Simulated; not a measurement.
Take the following structure.

```xyz
30
Lattice="3.0739 0.0000 0.0000 -1.5370 2.6621 0.0000 0.0000 0.0000 48.6129" Properties=species:S:1:pos:R:3 pbc="T T T"
Ti    1.5370    0.8874   40.5108
Ti    0.0000    0.0000   38.1428
Ti    0.0000    0.0000   33.5530
Ti    0.0000    1.7747   47.4686
Ti    0.0000    1.7747   42.8788
Al    1.5370    0.8874   45.1831
Al    1.5370    0.8874   35.8385
C     0.0000    0.0000   41.8054
C     0.0000    1.7747   39.2161
C     0.0000    0.0000    0.0000
Ti    0.0000    1.7747    8.1022
Ti    1.5370    0.8874    5.7341
Ti    1.5370    0.8874    1.1444
Ti    0.0000    0.0000   15.0600
Ti    0.0000    0.0000   10.4702
Al    0.0000    1.7747   12.7745
Al    0.0000    1.7747    3.4298
C     1.5370    0.8874    9.3968
C     0.0000    0.0000    6.8075
C     1.5370    0.8874   16.2043
Ti    1.5370    2.6621   24.3065
Ti    0.0000    1.7747   21.9385
Ti    0.0000    1.7747   17.3487
Ti    1.5370    0.8874   31.2643
Ti    1.5370    0.8874   26.6745
Al    0.0000    0.0000   28.9788
Al    0.0000    0.0000   19.6342
C     0.0000    1.7747   25.6011
C     1.5370    0.8874   23.0118
C     0.0000    1.7747   32.4086
```

### What crystal do these data define?

Chemical formula Ti5Al2C3. The atoms follow space group R-3m (No. 166); the Bravais lattice is rhombohedral (trigonal R). Content of the cell: 15 Ti, 6 Al, 9 C (Z = 3). The numbers of neighbours within bonding distance are Ti 9 to 12 (mean 9.6), Al 6 and C 6. Not all metal-metal contacts are counted.

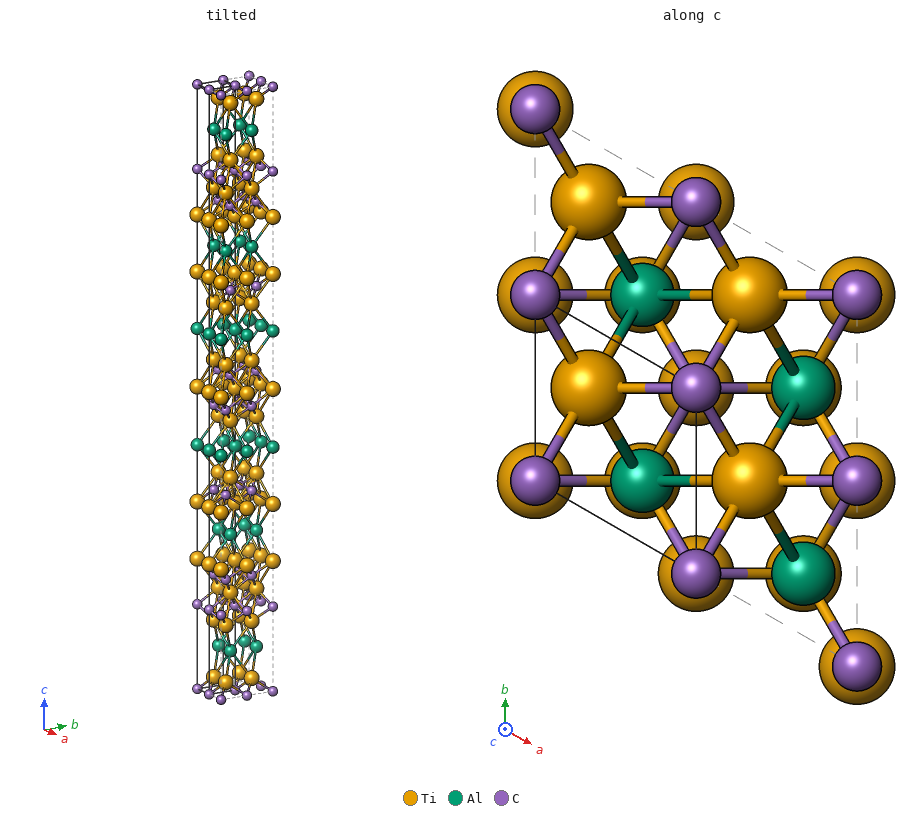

Ball-and-stick representation of a periodic structure, projected slightly off an axis and along the c axis. The solid frame is a single conventional unit cell within a 2×2×1 block. Colours: titanium orange, aluminium teal, carbon purple.

Provenance: a structure listed in the Materials Project. The geometry was optimised with DFT PBE, scalar-relativistic, plane waves, PAW.

Run time: a run of the PBE cell relaxation behind this (10 atoms in its input) needed 56 s of wall time on 2 threads of AMD EPYC 9R45 (Zen 5), with a peak memory of 1.2 GiB. The command was `dft run input.yaml --threads 2 --pin off --max-ram 5120MiB --backend cpu --events-out ev --progress --plain --runs-dir out`. The host was shared, and the program was a development build.
